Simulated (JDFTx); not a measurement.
**A series of single points on YS**

System: YS (Fm-3m, 2 atoms in the cell).
Method: Kohn-Sham DFT of a periodic cell, PBE, PseudoDojo-SR-PBE-0.5-standard, no spin polarisation (JDFTx 1.7.0 (patched build)).

The 7 runs differ only in the geometry, by an even scaling of the cell at fixed fractional positions. The structure derives from an entry of the Crystallography Open Database.

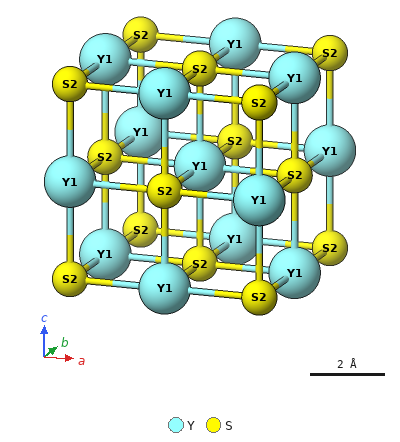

Figure 1. The structure of run 4 (ball-and-stick view of the cell 4 times as large as that of the calculation, set on its symmetry axes, seen slightly off an axis; atoms are numbered from 1 in the order of the input).

### Input of run 4
```
lattice \
    0.0000000000     5.1847470818     5.1847470818 \
    5.1847470818     0.0000000000     5.1847470818 \
    5.1847470818     5.1847470818     0.0000000000
coords-type Lattice
ion Y      0.5000000000     0.5000000000     0.5000000000 1
ion S      0.0000000000     0.0000000000     0.0000000000 1

ion-species pseudo/Y.upf
ion-species pseudo/S.upf
elec-cutoff 36 288
elec-ex-corr gga-PBE
kpoint-folding 8 8 8
elec-smearing Fermi 0.0018374661
elec-n-bands 14
electronic-SCF nIterations 100 energyDiffThreshold 1e-09
electronic-minimize nIterations 30 energyDiffThreshold 1e-7
forces-output-coords Cartesian

dump-name run.$VAR
dump End Ecomponents EigStats BandEigs Kpoints Forces Stress
```

Command:
```bash
jdftx -c 1 -i YS.in -o YS.out
```

Lattice vectors (Å) and fractional positions of run 4:
```
   0.000000    2.743650    2.743650
   2.743650    0.000000    2.743650
   2.743650    2.743650    0.000000
Y   0.500000  0.500000  0.500000
S   0.000000  0.000000  0.000000
```

Run 5 differs from it as follows:
```diff
-    0.0000000000     5.1847470818     5.1847470818 \
-    5.1847470818     0.0000000000     5.1847470818 \
-    5.1847470818     5.1847470818     0.0000000000
+    0.0000000000     5.2190841559     5.2190841559 \
+    5.2190841559     0.0000000000     5.2190841559 \
+    5.2190841559     5.2190841559     0.0000000000
```

### Results, with one run withheld

```csv
run,volume per atom (Å³),"free energy per atom, from the lowest run given (meV)",pressure (GPa)
1,19.414,47.69,9.71
2,19.827,26.17,7.00
3,20.240,11.26,4.57
4,20.653,2.32,2.38
5,21.066,?,?
6,21.479,0.00,−1.38
7,21.892,5.61,−2.97
```

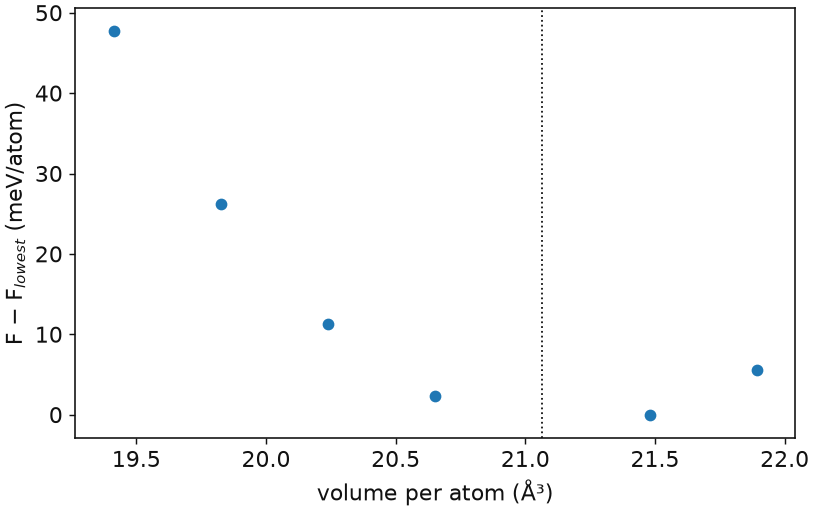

Figure 2. Free energy per atom of the runs given; the dotted line marks run 5.

Estimate the energy of run 5 from the others.

A cubic polynomial in V^(−2/3) (the Birch–Murnaghan form), fitted to the 6 runs given, misses them by under 0.01 meV per atom. With x = V^(−2/3) − 0.13327 Å⁻², it reads F = 3.9493 + 4181.6 x + 8.231e+05 x² + 1.0315e+06 x³ (meV per atom). At run 5 it gives −1.26 meV per atom, and the run itself gives −1.26. The slope of the fit gives a pressure −dF/dV of 0.42 GPa there, and the run prints 0.40 GPa. The fit has its minimum at 21.159 Å³ per atom, where V d²F/dV² gives 93.8 GPa: the bulk modulus at this level, since symmetry fixes the shape and the positions.

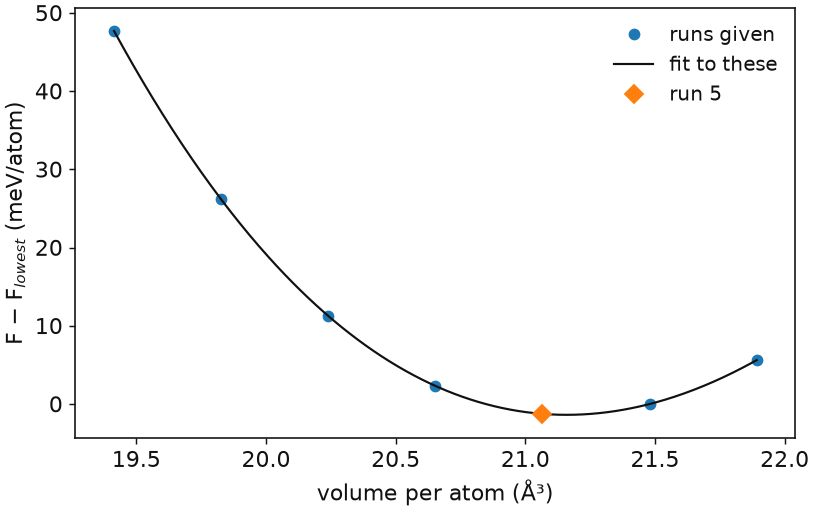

Figure 3. The fit and the withheld run.

### Some lines of the output (run 5)
```
[...]
unit cell volume = 284.324
     Etot =      -48.9581220808333626
        F =      -48.9584728687317323
	HOMO-LUMO gap: +0.001049
	Optical gap  : +0.005493 at state 1 ( [ +0.000000 +0.000000 +0.125000 ] spin 0 )
```

Notes: The cell holds an odd number of electrons but the run has no spin polarisation.

Cost: 7 timed runs behind this (PBE equation of state; inputs of 2 atoms) took 60 s to 1.9 min of wall time each (median 66 s), on one thread of Arm Neoverse V1. The hosts were shared with other jobs.
